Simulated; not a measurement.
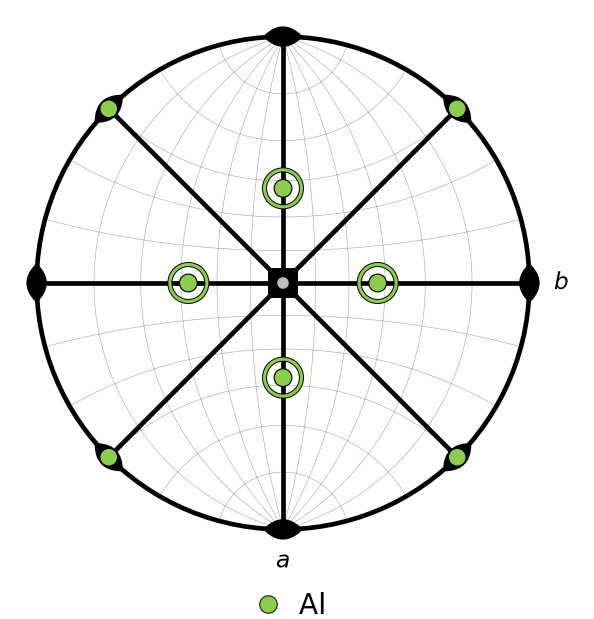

Crystal: TaAl3, the end point of a relaxation with DFT, PBE, PAW with the program's default frozen-core files, scalar-relativistic. Directions from one tantalum atom at (1/2, 1/2, 0) to its bonded neighbours, in stereographic projection down c (filled: above the plane of the page or in it, open: below). Symmetry computed with spglib at a tolerance of 0.002 Å; standard conventional cell.

Neighbours are counted up to 3.12 Å for Al. The symmetry elements of the site are drawn in: heavy lines are mirror planes (a heavy rim: a mirror in the plane of the page); lens, triangle, square and hexagon are 2-, 3-, 4- and 6-fold axes, a lens in an open square is −4, a triangle in an open hexagon −6; thin dashed diameters join the ends of axes that lie in the page; a small open circle marks inversion.

```yaml
crystal:
  lattice:
    - [3.85919, 0.00000, 0.00000]
    - [0.00000, 3.85919, 0.00000]
    - [0.00000, 0.00000, 8.56521]
  atoms:
    - { symbol: Ta, position: [0.50000, 0.50000, 0.00000] }
    - { symbol: Al, position: [0.00000, 0.00000, 0.00000] }
    - { symbol: Al, position: [0.00000, 0.50000, 0.25000] }
    - { symbol: Al, position: [0.50000, 0.00000, 0.25000] }
    - { symbol: Ta, position: [0.00000, 0.00000, 0.50000] }
    - { symbol: Al, position: [0.50000, 0.50000, 0.50000] }
    - { symbol: Al, position: [0.50000, 0.00000, 0.75000] }
    - { symbol: Al, position: [0.00000, 0.50000, 0.75000] }
```

Q: How many neighbours are there, and at what angles?

A: 12: 4 Al at 2.73 Å, 8 Al at 2.88 Å. Angles between bonds: 57° (8×), 62° (16×), 84° (4×), 90° (4×), 96° (4×), 118° (16×), 123° (8×), 180° (6×).

Q: What is the site's symmetry in the crystal?

A: Point group 4/mmm (D4h), order 16: one fourfold axis, four twofold axes, five mirror planes, an inversion centre. In I4/mmm, No. 139 this is Wyckoff position 2b.

Time and hardware: the run behind this (4 atoms in its input) took 31 s of wall time on one thread of Intel Xeon Platinum 8259CL (Skylake/Cascade Lake), with a peak memory of 0.57 GiB. Command: `dft run input.yaml --threads 1 --pin off --max-ram 3072MiB --backend cpu --events-out ev --progress --plain --runs-dir out`. The host was shared, so the time is rough. The program was a development build.
